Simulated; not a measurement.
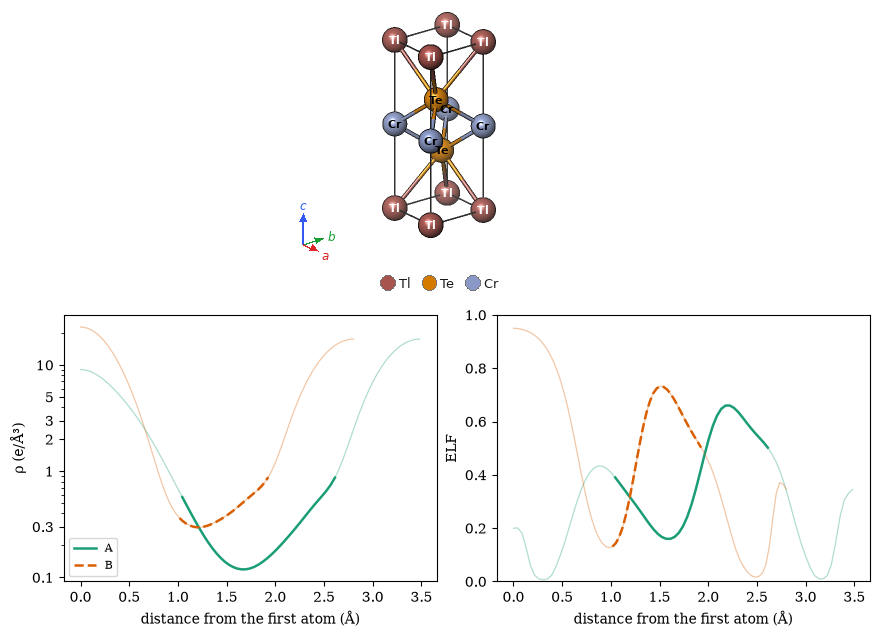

TlCrTe₂. Valence electron density and electron localisation function along straight lines between neighbouring atoms. Thin, pale parts lie inside the atomic spheres. The structure is drawn too.

Space group P-3m1; a structure from a database of computed crystals, not necessarily the ambient phase; spin-polarised.

Computed with Kohn-Sham DFT of a periodic cell, PBE, built-in PAW.

The density is the valence pseudo-density of a PAW calculation; it isn't the true density close to the nuclei.

```cif
data_structure
_symmetry_space_group_name_H-M 'P 1'
_symmetry_Int_Tables_number 1
_cell_length_a 4.1371
_cell_length_b 4.1371
_cell_length_c 8.0015
_cell_angle_alpha 90.000
_cell_angle_beta 90.000
_cell_angle_gamma 120.000
_cell_volume 118.60
loop_
_atom_site_label
_atom_site_type_symbol
_atom_site_fract_x
_atom_site_fract_y
_atom_site_fract_z
_atom_site_occupancy
Tl1 Tl 0.00000 0.00000 0.00000 1
Te1 Te 0.33333 0.66667 0.31670 1
Te2 Te 0.66667 0.33333 0.68330 1
Cr1 Cr 0.00000 0.00000 0.50000 1
```

Which curve belongs to which contact (Cr–Te and Tl–Te)? The first atom named is at distance zero.

Answer. Curve A: Tl–Te (3.48 Å): the density is about 0.12 e/Å³ at the midpoint; the ELF peaks at about 0.65 in the valence shell of Te, 1.3 Å from its nucleus, and drops to about 0.15 between the two atoms. Curve B: Cr–Te (2.80 Å): the density is about 0.34 e/Å³ at the midpoint, with its minimum of 0.3 e/Å³ about 1.2 Å from Cr; the ELF peaks at about 0.75 between the atoms.

Run time: the PBE single point behind this (4 atoms in its input) took 16 s on 2 threads of Arm Neoverse V1, with a peak memory of 0.57 GiB. The command was `dft run input.yaml --threads 2 --pin off --max-ram 5120MiB --backend cpu --events-out ev --progress --plain --runs-dir out`. The host was shared with other jobs. The program was a development build.
